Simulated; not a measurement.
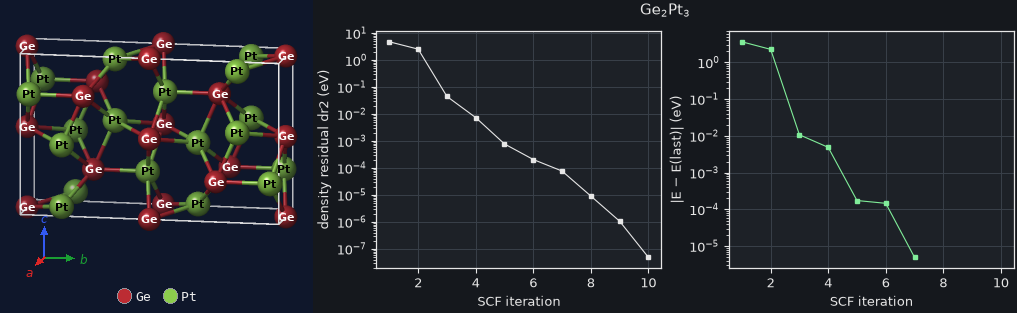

Beside the plot: the structure in its conventional cell.

The plot shows the SCF iterations of a calculation: density residual dr2, distance of the Harris–Foulkes energy from its last value. Energy differences below 3 × 10⁻⁶ eV aren't drawn. dr2 is the charge part; the magnetisation has a residual of its own.

Ge2Pt3 (10 atoms in the cell), run with an electronic-structure code.

```
crystal:
  lattice:
    - [3.4892469994, 0.0, -0.0026286836]
    - [0.0, 7.5668134151, 0.0]
    - [-1.7396370707, 0.0, 6.0643789491]
  atoms:
    - { symbol: Ge, position: [0.5, 0.0, 0.0], spin: 1.0 }
    - { symbol: Ge, position: [0.5, 0.5, 0.0], spin: 2.0 }
    - { symbol: Ge, position: [0.7562884172, 0.25, 0.5125995854], spin: 1.0 }
    - { symbol: Ge, position: [0.2437115828, 0.75, 0.4874004146], spin: 2.0 }
    - { symbol: Pt, position: [0.9659440399, 0.25, 0.9319041427], spin: 1.0 }
    - { symbol: Pt, position: [0.0340559601, 0.75, 0.0680958573], spin: 1.0 }
    - { symbol: Pt, position: [0.1603281633, 0.058788559, 0.3206374055], spin: 2.0 }
    - { symbol: Pt, position: [0.8396718367, 0.941211441, 0.6793625945], spin: 2.0 }
    - { symbol: Pt, position: [0.8396718367, 0.558788559, 0.6793625945], spin: 3.0 }
    - { symbol: Pt, position: [0.1603281633, 0.441211441, 0.3206374055], spin: 2.0 }
basis:
  ecutwfc: 420
kpoints:
  mp_grid: { grid: [10, 6, 6] }
hamiltonian:
  xc: pbesol
scf:
  occupations: { method: fermi_dirac, width: 0.15 }
output:
  forces: true
  eigenvalues: true
  stress: true
magnetization:
  spin_polarized: true
```

Launched with:
```bash
dft run input.yaml --threads 4 --pin off --max-ram 12288MiB --backend cpu --events-out ev --progress --plain --runs-dir out
```

> How did this run end?

It did not finish: the time limit cut it off after 10 iterations. The residual is still falling at the last step (down to 5 × 10⁻⁸).

The run behind this (10 atoms in its input) was stopped at its time limit after 5.6 min of wall time on 4 threads of Intel Xeon at 2.5 GHz (Skylake/Cascade Lake), with a peak memory of 3.9 GiB. The host was shared, so the time is rough. The program was a development build.
